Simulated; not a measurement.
Crystal: Na3ClO, a calculation's input that goes back to an entry of the Crystallography Open Database (an earlier step may have relaxed or displaced it).

Space group Pm-3m (No. 221). a = 4.496 Å, b = 4.496 Å, c = 4.496 Å, α = 90.00°, β = 90.00°, γ = 90.00°
| atom | site | symmetry | x | y | z |
| --- | --- | --- | --- | --- | --- |
| Na | 3d | 4/mm.m | 0.5000 | 0.0000 | 0.0000 |
| Cl | 1b | m-3m | 0.5000 | 0.5000 | 0.5000 |
| O | 1a | m-3m | 0.0000 | 0.0000 | 0.0000 |

Question: What does its first Brillouin zone look like, and which path through it is standard?

Answer: It has a simple cubic lattice (cP; extended symbol cP2). The zone is a cube: 6 faces (6 with 4 edges), 12 edges, 8 vertices. Path: Γ–X–M–Γ–R–X | R–M.

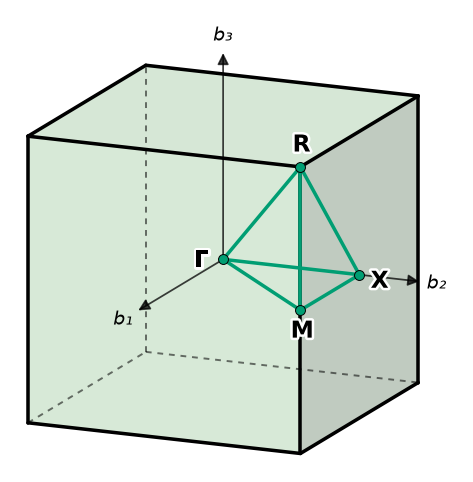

Labels and path follow the convention of Hinuma et al. (2017), as computed by seekpath; the arrows show the directions of the reciprocal primitive vectors b₁, b₂, b₃, in which coordinates are given; lengths include the factor 2π.

```
point   k₁   k₂   k₃  length of k (1/Å)
    Γ    0    0    0              0.000
    R  1/2  1/2  1/2              1.210
    M  1/2  1/2    0              0.988
    X    0  1/2    0              0.699
```

Time and hardware: the PBEsol single point behind this (5 atoms in its input) took 2.6 s (wall time) on one thread (processor not recorded). The program was a development build.
